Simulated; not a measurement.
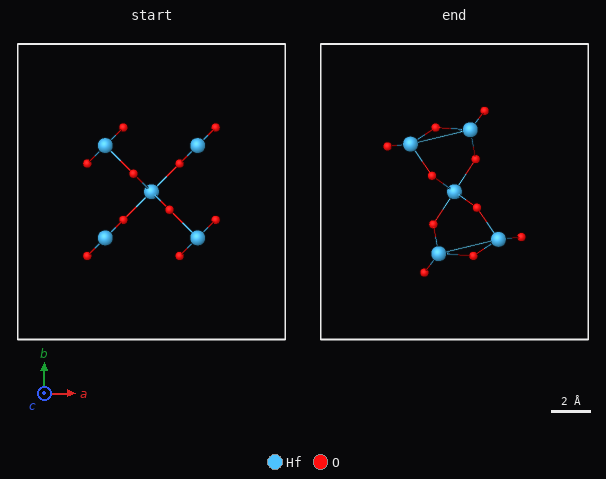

The structure of a wire of composition HfO$_{2}$ before (left) and after (right) a relaxation, at one scale.

The picture is a ball-and-stick view of the 2 repeat of the cell, with the vacuum cut short (origin shifted), seen along the c axis.

Case: wire along [0 0 1], 15 atoms a period.

Computed with DFT PBEsol, scalar-relativistic, plane waves, PAW. Set-up: plane-wave cutoff 420 eV; k-point mesh 1 × 1 × 10; occupations gaussian; smearing width 0.05 eV; no spin polarisation; cell relaxed at fixed a, b, alpha, beta, gamma; force threshold 0.02 eV/Å; at most 45 steps.

Q: What changed between the two?

A: The largest moves relative to the structure's centre, 1.98 Å, are those of O atoms. By element the largest moves are O 1.98 Å, Hf 1.79 Å. Along the periodic axis the drawn cell goes c 6.419 → 6.056 Å (−5.7 %). Near-neighbour distances that change, for instance: Hf–O 4.311 → 2.365 Å, Hf–Hf 4.830 → 3.212 Å, Hf–Hf 3.210 → 3.028 Å, Hf–O 2.085 → 1.936 Å. New near contacts form: Hf–Hf (4.83 → 3.21 Å), Hf–O (4.31 → 2.37 Å). Bond angles that change, for instance: O–Hf–O 180.0° → 147.7°, O–Hf–O 100.6° → 88.2°, Hf–O–Hf 100.6° → 88.2°. Over 27 accepted moves (31 points after the start) the energy falls by 6.537 eV per cell of the calculation. Largest force component: 2.1 eV/Å at the start, 0.018 eV/Å at the end. The line search rejected the trial steps at points 15, 27 of the run, counted from 0. The SCF was repeated twice at an unchanged geometry on a basis and grid sized afresh for the cell, which shifted the energy by 30.0 meV per cell of the calculation at most.

Time and hardware: the PBEsol cell relaxation behind this (15 atoms in its input) needed 9.7 min (wall time) on 4 threads of Arm Neoverse V2, with a peak memory of 2.2 GiB. Launch command: `dft run input.yaml --threads 4 --pin off --max-ram 11264MiB --backend cpu --events-out ev --progress --plain --runs-dir out`. The host was shared, so the time is rough. The program was a development build.
